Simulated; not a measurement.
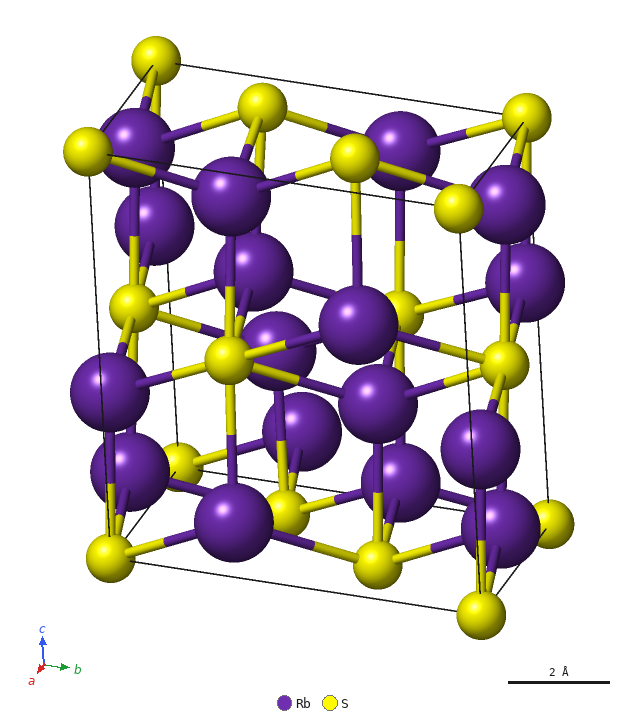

Shown here is a ball-and-stick view of the crystal, taken from a general direction. The wireframe shows the unit cell.

The composition is Rb2S.

What lies around Rb?

Answer. Four S in a distorted tetrahedral arrangement at about 3.1 to 3.4 Å.

What is the topology of the bonding, in broad terms?

Answer. The bonds build a three-dimensional framework.

Which higher symmetry does the arrangement come close to?

Answer. It is a distorted form of a face-centred cubic structure, space group Fm-3m (No. 225) within 0.25 Å: antifluorite.

Source of the structure: a structure as deposited in the Crystallography Open Database. The cell is a frame of a molecular-dynamics run on it. An electronic-structure calculation with the program was run on it.
